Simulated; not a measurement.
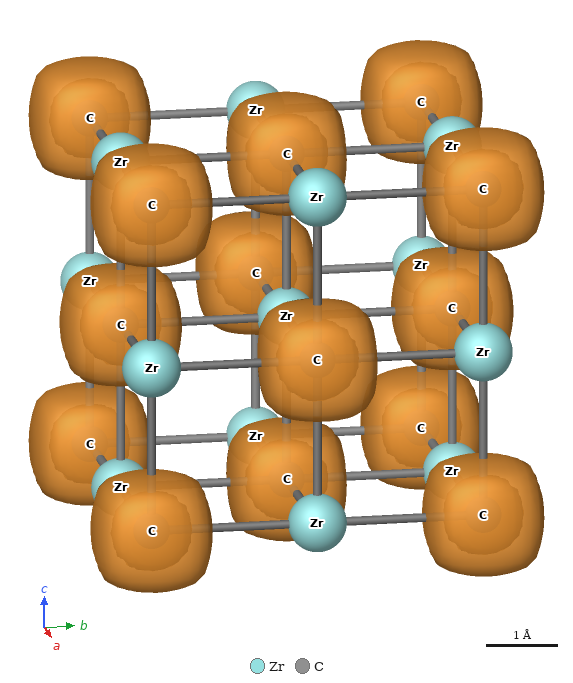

Figure 1: ZrC. Isosurface of the electron localisation function at 0.75 (orange), seen slightly off an axis. Core shells and regions of very low density are left out. Sticks mark near contacts.

Space group Fm-3m; computed pressure about −11 GPa in this cell.

All numbers below come from Kohn-Sham DFT of a periodic cell, PBE, built-in PAW.

```cif
data_structure
_symmetry_space_group_name_H-M 'P 1'
_symmetry_Int_Tables_number 1
_cell_length_a 4.7922
_cell_length_b 4.7922
_cell_length_c 4.7922
_cell_angle_alpha 90.000
_cell_angle_beta 90.000
_cell_angle_gamma 90.000
_cell_volume 110.06
loop_
_atom_site_label
_atom_site_type_symbol
_atom_site_fract_x
_atom_site_fract_y
_atom_site_fract_z
_atom_site_occupancy
Zr1 Zr 0.50000 0.00000 0.00000 1
Zr2 Zr 0.00000 0.50000 0.00000 1
Zr3 Zr 0.00000 0.00000 0.50000 1
Zr4 Zr 0.50000 0.50000 0.50000 1
C1 C 0.00000 0.00000 0.00000 1
C2 C 0.50000 0.50000 0.00000 1
C3 C 0.50000 0.00000 0.50000 1
C4 C 0.00000 0.50000 0.50000 1
```

Question: Identify the bonds, lone pairs and shells in this picture.

Answer: The surface consists of four regions wrapped around C (the valence shell of each), counted in one cell of 8 atoms. Regions shared between cells count once.

Values along some short contacts:
Zr–C (2.40 Å): the ELF peaks at about 0.80 in the valence shell of C, 0.7 Å from its nucleus, and is about 0.25 at the midpoint; no shared electron pair shows on this line.

Question: Does the calculation make it a metal, or give it a gap?

Answer: It is gapless in this calculation (a metal or semimetal).

Time and hardware: the PBE single point behind this (2 atoms in its input) took 0.68 s of wall time on 2 threads of Arm Neoverse V2, with a peak memory of 0.26 GiB. Command: `dft run input.yaml --threads 2 --pin off --max-ram 5632MiB --backend cpu --events-out ev --progress --plain --runs-dir out`. The host was shared, so the time is rough. The program was a development build.
